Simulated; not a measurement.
# Al16Ga3GeSb20 (cell with a defect): what the fields show

```
CELL_PARAMETERS angstrom
-8.80278 0.00000 6.22121
-8.80278 0.00000 -6.22121
-2.20069 -11.00152 3.11061
ATOMIC_POSITIONS crystal
Al 0.94862 0.35038 0.80048
Al 0.70132 0.09943 0.79939
Al 0.45078 0.84886 0.79931
Al 0.19978 0.60137 0.80008
Al 0.89957 0.70025 0.60051
Al 0.64997 0.44943 0.59975
Al 0.40124 0.19908 0.59919
Al 0.15071 0.94989 0.59975
Al 0.34962 0.54958 0.40041
Al 0.10024 0.29953 0.40089
Al 0.85071 0.04992 0.40017
Al 0.60022 0.79980 0.39942
Al 0.79839 0.40032 0.20037
Al 0.55099 0.14961 0.20009
Al 0.30032 0.89904 0.20034
Al 0.04966 0.65161 0.19996
Ge 0.25046 0.24924 0.00041
Ga 0.99798 0.99978 0.99996
Ga 0.75014 0.74981 0.00000
Ga 0.50046 0.50211 0.00004
Sb 0.75009 0.50082 0.00034
Sb 0.50584 0.25155 0.99957
Sb 0.24871 0.99381 0.99962
Sb 0.99907 0.75006 0.99990
Sb 0.19895 0.35221 0.79622
Sb 0.95089 0.10000 0.79972
Sb 0.69944 0.85027 0.80073
Sb 0.45024 0.59923 0.79971
Sb 0.89943 0.45021 0.59996
Sb 0.65055 0.19964 0.59974
Sb 0.40058 0.94955 0.59955
Sb 0.14965 0.70045 0.59963
Sb 0.59878 0.55021 0.40060
Sb 0.35034 0.29959 0.39972
Sb 0.10049 0.04988 0.39999
Sb 0.84962 0.80065 0.40046
Sb 0.04534 0.40370 0.20430
Sb 0.80079 0.14989 0.20024
Sb 0.55011 0.90000 0.19919
Sb 0.29995 0.64924 0.20029
```

Spin-polarised.

Level of theory: DFT PBE, scalar-relativistic, plane waves, PAW.

The density is the valence pseudo-density of a PAW calculation; it isn't the true density close to the nuclei.

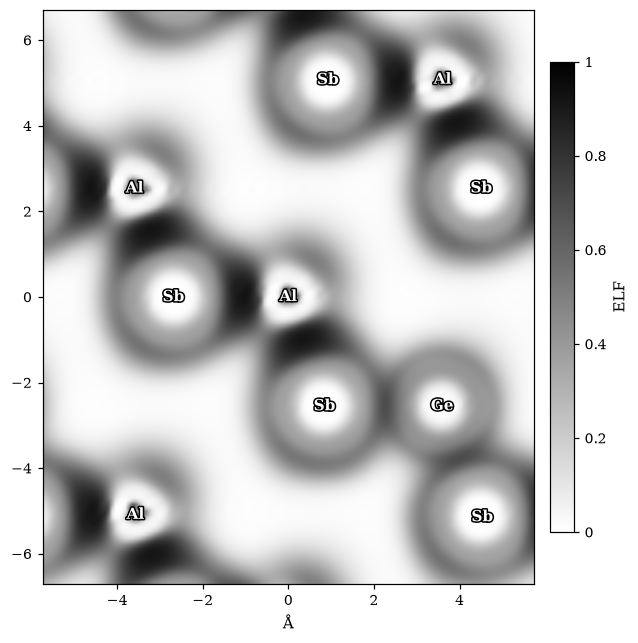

Figure 1. ELF on the (101) plane of the calculation cell.

Interpret the plot.

Atoms in the plane: Al, Ge and Sb. Al–Sb (2.69 Å): the ELF peaks at about 0.90 between the atoms. Ge–Sb (2.76 Å): the ELF peaks at about 0.70 between the atoms.

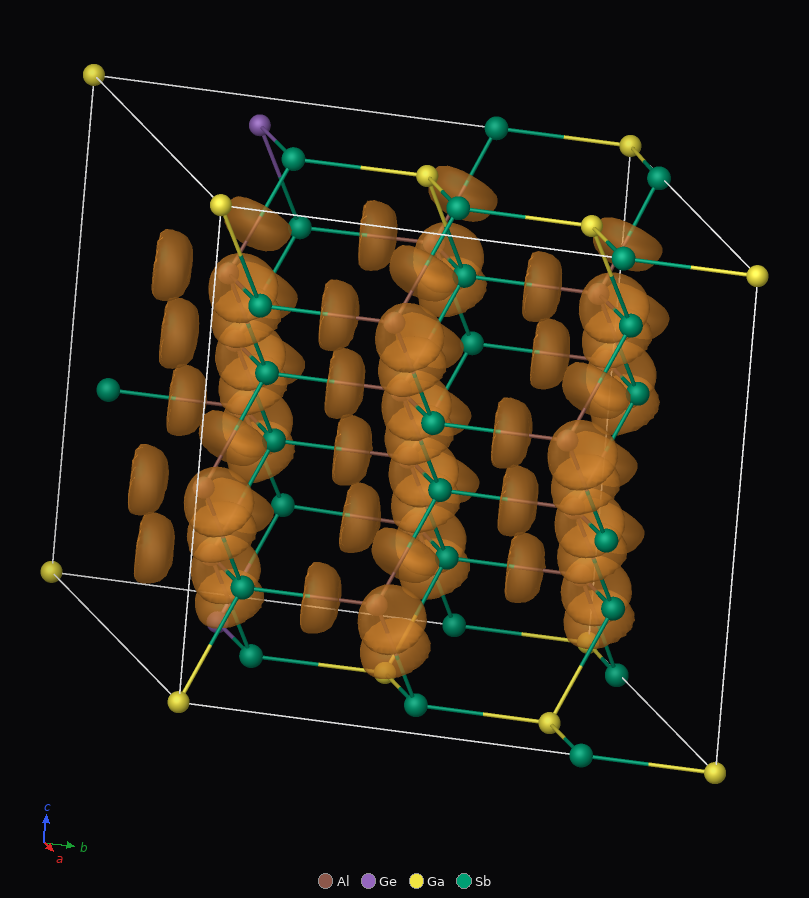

Figure 2. Isosurface of the ELF at 0.75 (orange), seen slightly off an axis. Only the valence region is drawn (cores and ρ < 0.01 e/Å³ removed). Sticks mark near contacts.

Identify the bonds, lone pairs and shells in this picture.

At this value the surface marks out 64 regions between bonded Al–Sb atoms, counted in one cell of 40 atoms. Regions shared between cells count once. Profiles from the grid: Ga–Sb (2.68 Å): the ELF peaks at about 0.70 between the atoms.

Metal or insulator at this level of theory?

It has no gap at the Fermi level in this calculation.

The PBE relaxation behind this (40 atoms in its input) took 3.9 min (wall time) on 4 threads of Intel Xeon 6975P-C (Granite Rapids), with a peak memory of 5.7 GiB. The command was `dft run input.yaml --threads 4 --pin off --max-ram 10240MiB --backend cpu --events-out ev --progress --plain --runs-dir out`. The host was shared, and the program was a development build.
